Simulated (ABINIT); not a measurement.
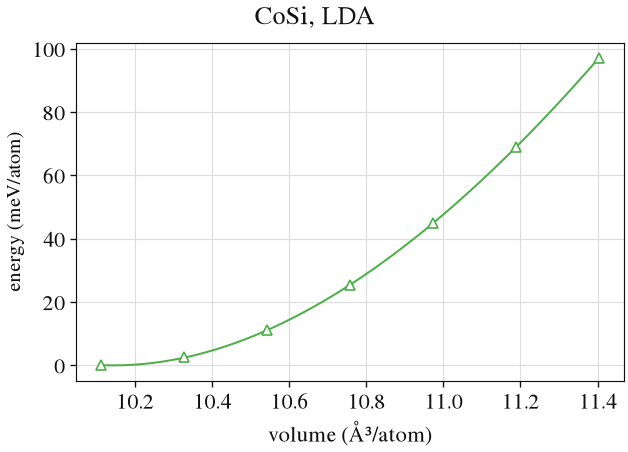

Figure. Energy against volume for CoSi, space group Pm-3m (No. 221).

A third-order Birch–Murnaghan fit gives V0 = 10.14 Å³/atom, B0 = 242 GPa and B′ = 4.0. The energy rises from 0.07 meV/atom at volume 10.11 Å³/atom to 97.04 meV/atom at 11.40 Å³/atom.

Calculation (ABINIT 10.8.3): plane-wave DFT, collinear spins; energies at scaled volumes of the given cell, shape and fractions fixed, counted from the fit's minimum, third-order Birch-Murnaghan fit. Level: LDA, collinear spin.

k mesh 10×10×10; occupations Fermi–Dirac; smearing width 0.05 eV; potentials JTH PAW LDA v2.0; wave cutoff 707.5 eV; program settings ecut fine grid 1306.15 eV.

Cell as given: a = 2.781 Å, b = 2.781 Å, c = 2.781 Å, α = 90.00°, β = 90.00°, γ = 90.00°; 2 atoms.

Caveats: the fit and the printed pressures don't fully agree, or the minimum lies near the end of the range; pressures at fixed basis lie under the slope of the energies.

The LDA equation of state behind this (2 atoms in its input) needed 4.8 min (wall time) on one thread of AMD EPYC 9R45 (Zen 5). Command: `abinit run.abi > log 2>&1`. The host was shared with other jobs.
